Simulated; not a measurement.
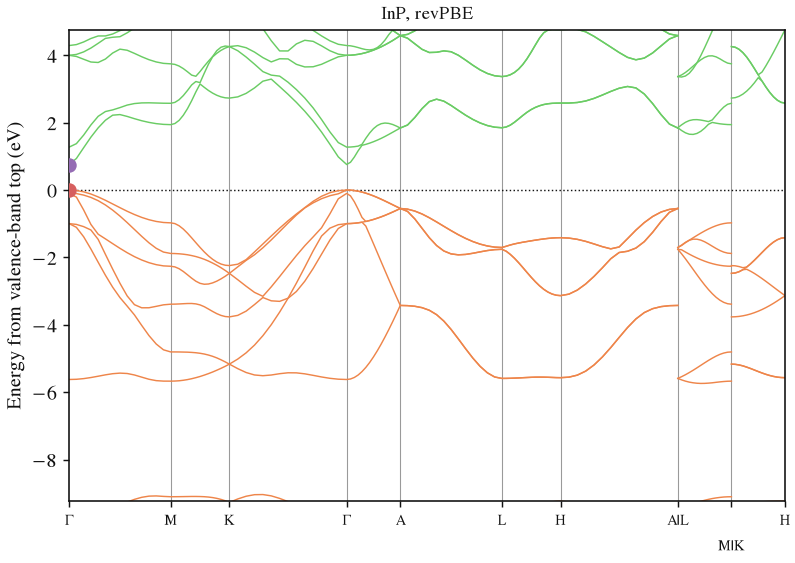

What does this figure show?

Band structure of wurtzite InP, space group P6_3mc, 4 atoms in the cell (a = 4.168 Å, c = 6.840 Å (hexagonal axes)). Method: revPBE, built-in PAW, no spin polarisation, no spin-orbit coupling, 7×7×4 k mesh, 420 eV cutoff. Energies are counted from the top of the valence band.

A semiconductor. The gap along this path is 0.76 eV and direct: both edges lie at Γ. Two bands meet at the valence-band top at Γ: it is doubly degenerate (spin aside). The next level lies only 0.10 eV lower. The top valence band spans 2.3 eV and the lowest conduction band 2.6 eV. The direct gaps are 0.76 eV at Γ, 2.92 eV at M and 4.97 eV at K.

Spin-orbit coupling is left out, which matters for In. The PAW data sets were made with another functional. LDA, GGA and most meta-GGA functionals understate gaps. The cell is at 3 GPa in this functional. The usual form of InP is zincblende.

Time and hardware: the revPBE band structure behind this (4 atoms in its input) took 13 s on 2 threads of Intel Xeon at 2.7 GHz, with a peak memory of 0.48 GiB. The host was shared, so the time is rough. The program was a development build.
